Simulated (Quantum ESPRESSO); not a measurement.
**A series of single points on Cu$_{2}$Te**

System: Cu$_{2}$Te (6 atoms in the cell).
Method: Kohn-Sham DFT of a periodic cell, PBEsol, GBRV 1.5 PBEsol, no spin polarisation (Quantum ESPRESSO 7.5).

The 7 runs differ only in the geometry, by an even scaling of the cell at fixed fractional positions. The structure derives from a Materials Project entry.

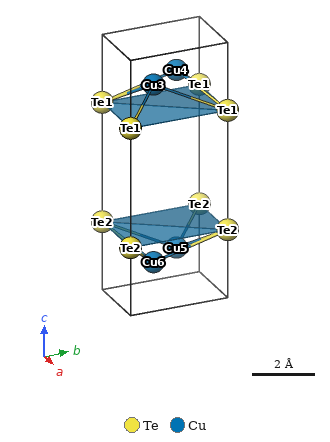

Figure 1. The structure of run 4 (polyhedral view of the cell of the calculation, seen slightly off an axis; polyhedra are completed across the faces of the cell; atoms are numbered from 1 in the order of the input). An atom can appear more than once, as a periodic image.

### Input of run 4
```
&CONTROL
  calculation = 'scf'
  prefix = 'pwscf'
  outdir = './tmp'
  pseudo_dir = './pseudo'
  tprnfor = .true.
  tstress = .true.
  disk_io = 'low'
/
&SYSTEM
  ibrav = 0
  celldm(1) = 8
  nat = 6
  ntyp = 2
  ecutwfc = 56
  ecutrho = 448
  nbnd = 57
  occupations = 'smearing'
  smearing = 'fd'
  degauss = 0.00367493
/
&ELECTRONS
  conv_thr = 1.2d-09
  electron_maxstep = 120
  mixing_beta = 0.5
/
ATOMIC_SPECIES
Te   127.6000 te_pbesol_v1.uspp.F.UPF
Cu    63.5460 cu_pbesol_v1.2.uspp.F.UPF
CELL_PARAMETERS alat
  1.0166760170840   0.0000000000000   0.0000000000000
 -0.5083380085302   0.8804672582034   0.0000000000000
  0.0000000000000   0.0000000000000   2.0133796449434
ATOMIC_POSITIONS crystal
Te     0.0000000000    0.0000000000    0.7338120000
Te     0.0000000000    0.0000000000    0.2661880000
Cu     0.6666666667    0.3333333333    0.8480460000
Cu     0.3333333333    0.6666666667    0.8480460000
Cu     0.3333333333    0.6666666667    0.1519540000
Cu     0.6666666667    0.3333333333    0.1519540000
K_POINTS automatic
7 7 3 0 0 0
```

### File pp_density.in of run 4
```
&INPUTPP
  prefix = 'pwscf'
  outdir = './tmp'
  filplot = 'density.dat'
  plot_num = 0
/
&PLOT
  nfile = 1
  filepp(1) = 'density.dat'
  iflag = 3
  output_format = 6
  fileout = 'density.cube'
/
```

### File pp_potential.in of run 4
```
&INPUTPP
  prefix = 'pwscf'
  outdir = './tmp'
  filplot = 'potential.dat'
  plot_num = 11
/
&PLOT
  nfile = 1
  filepp(1) = 'potential.dat'
  iflag = 3
  output_format = 6
  fileout = 'potential.cube'
/
```

Command:
```bash
OMP_NUM_THREADS=1 mpirun -n 2 pw.x -nk 2 -in pw.in > pw.out
OMP_NUM_THREADS=1 mpirun -n 1 pp.x -in pp_density.in > pp_density.out
OMP_NUM_THREADS=1 mpirun -n 1 pp.x -in pp_potential.in > pp_potential.out
```

Lattice vectors (Å) and fractional positions of run 4:
```
   4.304014    0.000000    0.000000
  -2.152007    3.727386    0.000000
   0.000000    0.000000    8.523477
Te  0.000000  0.000000  0.733812
Te  0.000000  0.000000  0.266188
Cu  0.666667  0.333333  0.848046
Cu  0.333333  0.666667  0.848046
Cu  0.333333  0.666667  0.151954
Cu  0.666667  0.333333  0.151954
```

Run 3 has the same physical settings and fractional positions; its lattice vectors (Å) are:
```
   4.275127    0.000000    0.000000
  -2.137564    3.702369    0.000000
   0.000000    0.000000    8.466271
```

### Results, with one run withheld

| run | volume per atom (Å³) | free energy per atom, from the lowest run given (meV) | pressure (GPa) |
| --- | --- | --- | --- |
| 1 | 21.423 | 2.46 | 1.48 |
| 2 | 21.878 | 0.00 | −0.14 |
| 3 | 22.334 | ? | ? |
| 4 | 22.790 | 7.51 | −2.80 |
| 5 | 23.246 | 16.49 | −3.90 |
| 6 | 23.702 | 28.45 | −4.89 |
| 7 | 24.157 | 43.00 | −5.72 |

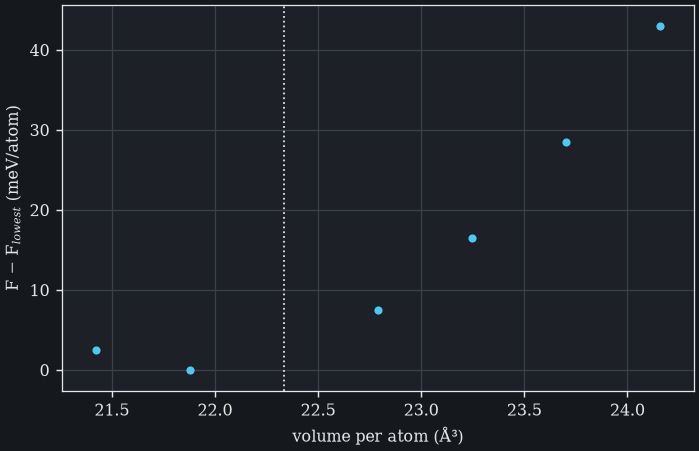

Figure 2. Free energy per atom of the runs given; the dotted line marks run 3.

What should run 3 give?

A cubic polynomial in V^(−2/3) (the Birch–Murnaghan form), fitted to the 6 runs given, misses them by at most 0.01 meV per atom. With x = V^(−2/3) − 0.12425 Å⁻², it reads F = 8.2016 − 4655.7 x + 6.5202e+05 x² + 2.5603e+06 x³ (meV per atom). At run 3 it gives 1.85 meV per atom, and the run itself gives 1.86. The slope of the fit gives a pressure −dF/dV of −1.34 GPa there, and the run prints −1.56 GPa. The two needn't agree exactly: the fit is approximate, and the printed stress carries an error of its own. The fit has its minimum at 21.901 Å³ per atom, where V d²F/dV² gives 72 GPa. Cell shape and fractional positions are held, so this is the stiffness under even scaling; the relaxed bulk modulus wasn't computed and can be far lower in a crystal of layers, chains or molecules like this one.

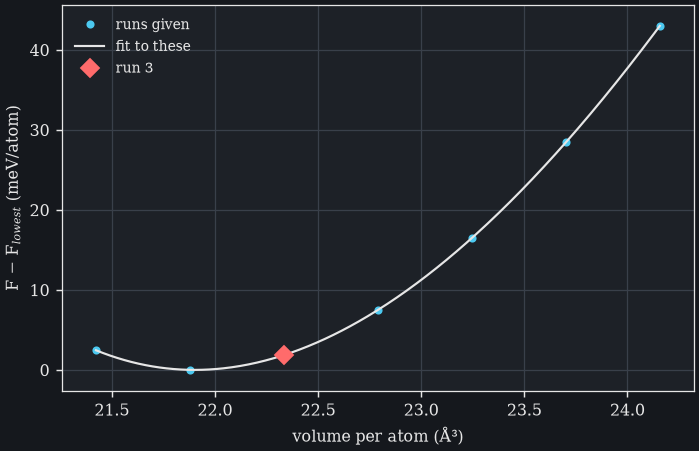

Figure 3. The fit and the withheld run.

### Some lines of the output (run 3)
```
[...]
     total energy              =   -1666.84933265 Ry
     total energy              =   -1666.84918477 Ry
     total energy              =   -1666.84926510 Ry
     total energy              =   -1666.84926305 Ry
     total energy              =   -1666.84926916 Ry
     total energy              =   -1666.84926849 Ry
     total energy              =   -1666.84926918 Ry
     total energy              =   -1666.84926923 Ry
     total energy              =   -1666.84926922 Ry
     the Fermi energy is     8.1176 ev
!    total energy              =   -1666.84926922 Ry
     The total energy is F=E-TS. E is the sum of the following terms:
     Computing stress (Cartesian axis) and pressure
          total   stress  (Ry/bohr**3)                   (kbar)     P=      -15.59
```

Cost: 7 timed runs behind this (PBEsol single point; inputs of 6 atoms) needed 1.7 to 2.8 min of wall time each (median 2.2 min), on 2 MPI ranks of Arm Neoverse V2. The hosts were shared with other jobs, which can slow a run.
